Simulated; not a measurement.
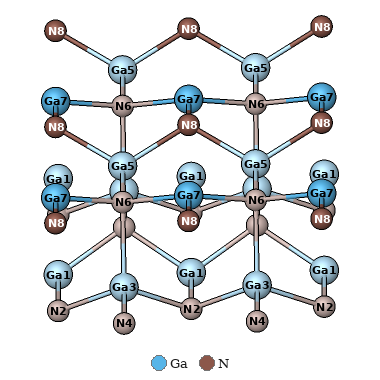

The system is Cl on a GaN(100) slab cut from the P6_3mc phase, its upper half relaxed before the scan (8 atoms of substrate and one adsorbate in a 1 × 1 cell); the picture shows it without the atoms that are moved over the map. Cl is moved over the surface cell; relaxed at each place: the height of the adsorbate's atoms; substrate rigid; the origin of the map has the adsorbate above N8. Places are given modulo a cell vector. The map is drawn in real space over the plane of the surface. The scan uses a 6 × 6 grid; 24 points were computed and 12 follow by symmetry. Energies: eV, counted from the lowest grid point. With one adsorbate in each 1 × 1 cell, its nearest image is 3.2 Å away, so neighbouring adsorbates interact. All numbers below come from DFT PBE, scalar-relativistic, plane waves, PAW. Settings: cutoff 420 eV, k-mesh 8×5×1, gaussian smearing 0.05 eV, spin-polarised.

Range: position of Cl9 along the first surface vector from 0.000 to 0.833; position of Cl9 along the second surface vector from 0.000 to 0.833.

### What will the energy surface look like?

The lowest grid point is at (0/6, 3/6) of the cell vectors [nearest 1 Ga at 2.37 Å]. It is the only kind of minimum in the scanned range. The highest grid point, the trough between two rows of top atoms, over a third-layer N atom, (3/6, 0/6) of the cell vectors, lies 0.83 eV above the lowest. On the interpolated surface the easiest way out of the lowest well to its copy in the next cell or period passes a barrier of about 0.46 eV. At the lowest point the adsorbate has 1 Ga at 2.37 Å as nearest neighbours, at the highest 2 N at 2.95 Å. Its relaxed height above the top atom is 2.02 Å at the lowest and 2.48 Å at the highest point.

| second ↓, first → | 0/6 | 1/6 | 2/6 | 3/6 | 4/6 | 5/6 |
| --- | --- | --- | --- | --- | --- | --- |
| 5/6 | 0.66 | 0.65 | 0.73 | 0.81 | 0.73 | 0.65 |
| 4/6 | 0.24 | 0.35 | 0.59 | 0.68 | 0.59 | 0.35 |
| 3/6 | 0.00 | 0.10 | 0.38 | 0.53 | 0.38 | 0.10 |
| 2/6 | 0.09 | 0.15 | 0.34 | 0.45 | 0.34 | 0.15 |
| 1/6 | 0.38 | 0.39 | 0.51 | 0.64 | 0.51 | 0.39 |
| 0/6 | 0.75 | 0.73 | 0.77 | 0.83 | 0.77 | 0.73 |

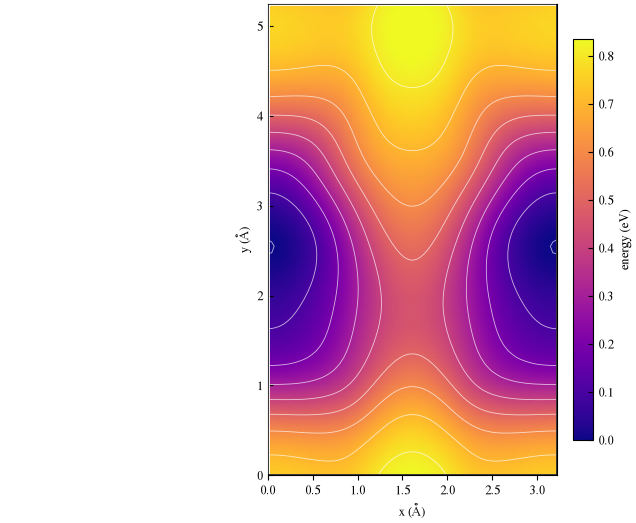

The picture shows a smooth colour map with a few white contour lines, the outline of one cell of the plane. Between grid points the surface is interpolated.

Time for the 24 points that were run: 42 min on 4 threads of Arm Neoverse V1, on a shared host.

PAW datasets: the set soft_1.
